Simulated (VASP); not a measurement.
**SnIr: 7 runs along one coordinate**

System: SnIr (P6₃/mmc, 4 atoms in the cell).
Method: Kohn-Sham DFT of a periodic cell, PBE, VASP PAW PBE potentials, recommended, no spin polarisation (VASP 6.6.1).

The 7 runs differ only in the geometry, by an even scaling of the cell at fixed fractional positions. The structure derives from an entry of the Crystallography Open Database.

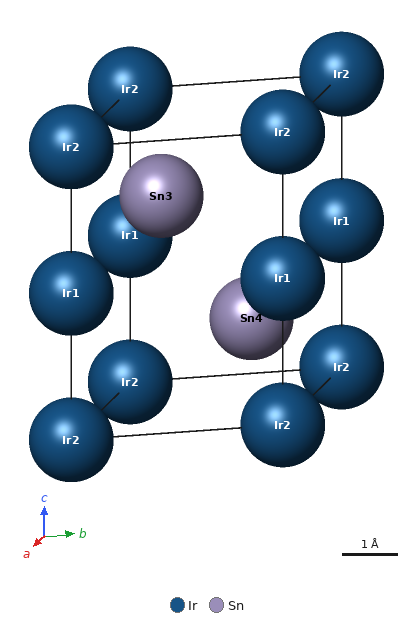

Figure 1. The structure of run 4 (spheres-only view of the cell of the calculation, seen slightly off an axis; atoms are numbered from 1 in the order of the input).

## INCAR of run 4
```
SYSTEM = SnIr
PREC = Accurate ; ENCUT = 520
EDIFF = 1E-7 ; ISMEAR = -1
SIGMA = 0.05 ; LREAL = .FALSE.
LASPH = .TRUE. ; NELM = 100
ALGO = Normal ; ISIF = 2
LWAVE = .FALSE. ; LCHARG = .FALSE.
GGA = PE ; NBANDS = 31
```

## KPOINTS of run 4
```
regular mesh
0
G
  8 8 5
  0 0 0
```

## POSCAR of run 4
```
SnIr
1.0
    3.9800000000      0.0000000000      0.0000000000
   -1.9900000000      3.4467811071      0.0000000000
    0.0000000000      0.0000000000      5.5560000000
Ir Sn
2 2
Direct
    0.0000000000      0.0000000000      0.5000000000
    0.0000000000      0.0000000000      0.0000000000
    0.6666666667      0.3333333333      0.7500000000
    0.3333333333      0.6666666667      0.2500000000
```

Command:
```bash
cat potpaw_PBE.64/Ir/POTCAR potpaw_PBE.64/Sn_d/POTCAR > POTCAR
mpirun -np 1 vasp_std > vasp.out
```

Run 6 has the same physical settings and fractional positions; its lattice vectors (Å) are:
```
   4.032374    0.000000    0.000000
  -2.016187    3.492139    0.000000
   0.000000    0.000000    5.629114
```

## Results, with one run withheld

```csv
run,volume per atom (Å³),"free energy per atom, from the lowest run given (meV)",pressure (GPa)
1,17.911,125.00,22.03
2,18.292,78.74,16.81
3,18.673,44.23,12.16
4,19.055,20.17,8.01
5,19.436,5.45,4.31
6,19.817,?,?
7,20.198,0.00,−1.92
```

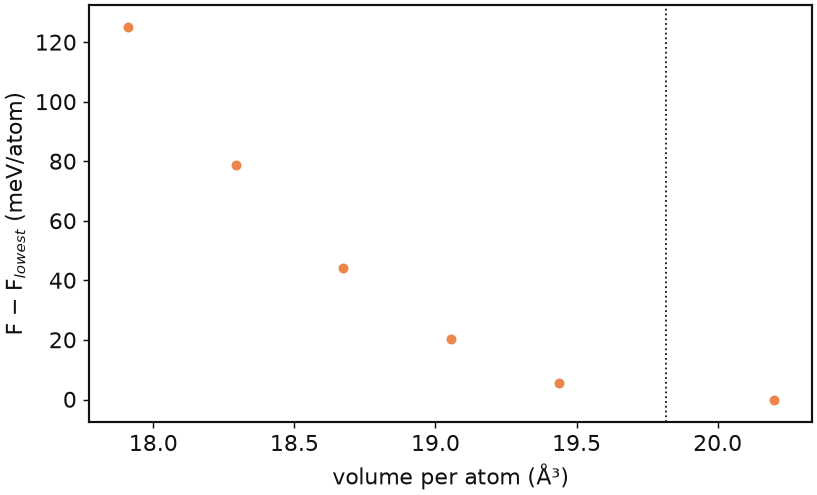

Figure 2. Free energy per atom of the runs given; the dotted line marks run 6.

Fit the runs given and predict run 6.

A cubic polynomial in V^(−2/3) (the Birch–Murnaghan form), fitted to the 6 runs given, misses them by at most 0.01 meV per atom. With x = V^(−2/3) − 0.14092 Å⁻², it reads F = 28.53 + 12124 x + 1.2505e+06 x² + 4.7106e+06 x³ (meV per atom). At run 6 it gives −0.96 meV per atom, and the run itself gives −0.98. The slope of the fit gives a pressure −dF/dV of 1.09 GPa there, and the run prints 1.01 GPa. The two needn't agree exactly: the fit is approximate, and the printed stress carries an error of its own. The fit has its minimum at 19.953 Å³ per atom, where V d²F/dV² gives 156 GPa. Cell shape and fractional positions are held, so this is the stiffness under even scaling; the relaxed bulk modulus wasn't computed.

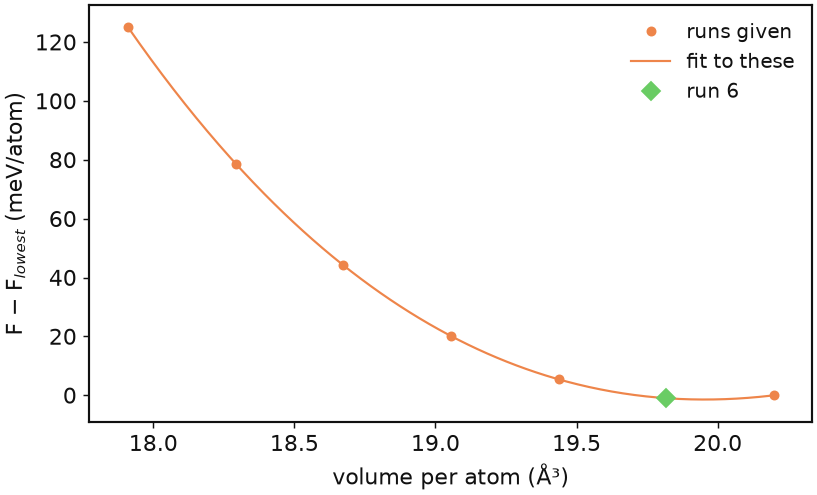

Figure 3. The fit and the withheld run.

## OSZICAR and lines of OUTCAR (run 6)
```
N       E                     dE             d eps       ncg     rms          rms(c)
DAV:   1     0.502676600136E+03    0.50268E+03   -0.21583E+04  1959   0.220E+03
DAV:   2     0.352564316318E+02   -0.46742E+03   -0.44620E+03  1860   0.599E+02
DAV:   3    -0.243798800732E+02   -0.59636E+02   -0.57569E+02  2133   0.188E+02
DAV:   4    -0.267365133326E+02   -0.23566E+01   -0.23510E+01  2183   0.414E+01
DAV:   5    -0.267996417744E+02   -0.63128E-01   -0.63124E-01  2330   0.657E+00    0.125E+01
DAV:   6    -0.263941112147E+02    0.40553E+00   -0.10858E+00  2204   0.915E+00    0.460E+00
DAV:   7    -0.262902382814E+02    0.10387E+00   -0.20452E-01  2457   0.497E+00    0.284E+00
DAV:   8    -0.262634108822E+02    0.26827E-01   -0.73543E-02  2415   0.235E+00    0.230E-01
DAV:   9    -0.262629079709E+02    0.50291E-03   -0.77297E-03  2290   0.112E+00    0.904E-02
DAV:  10    -0.262628844365E+02    0.23534E-04   -0.58027E-04  2506   0.241E-01    0.338E-02
DAV:  11    -0.262629026984E+02   -0.18262E-04   -0.75088E-05  2298   0.751E-02    0.107E-02
DAV:  12    -0.262629023887E+02    0.30964E-06   -0.58162E-06  2449   0.216E-02    0.421E-03
DAV:  13    -0.262629020339E+02    0.35482E-06   -0.10430E-06  1941   0.873E-03    0.777E-04
DAV:  14    -0.262629021538E+02   -0.11989E-06   -0.58443E-08  1455   0.230E-03    0.400E-04
DAV:  15    -0.262629021723E+02   -0.18486E-07   -0.12937E-08  1252   0.113E-03
   1 F= -.26262902E+02 E0= -.26256486E+02  d E =-.128331E-01
[... from OUTCAR:]
  free energy    TOTEN  =       -26.26290217 eV
  energy without entropy =      -26.25006906  energy(sigma->0) =      -26.25648562
 E-fermi :   8.5240     XC(G=0): -11.7765     alpha+bet :-14.7237
  free  energy   TOTEN  =       -26.2629021723 eV
  energy  without entropy=      -26.2500690648  energy(sigma->0) =      -26.25648562
```

Notes: Spin–orbit coupling is left out, which matters for Ir.

Wall time of the runs with 4 atoms in the input: PBE equation of state (6 runs), 41 to 52 s each; PBE single point, 47 s. They ran on one MPI rank of AMD EPYC 9R45 (Zen 5). This isn't a like-for-like benchmark. The hosts were shared, so the times are rough.
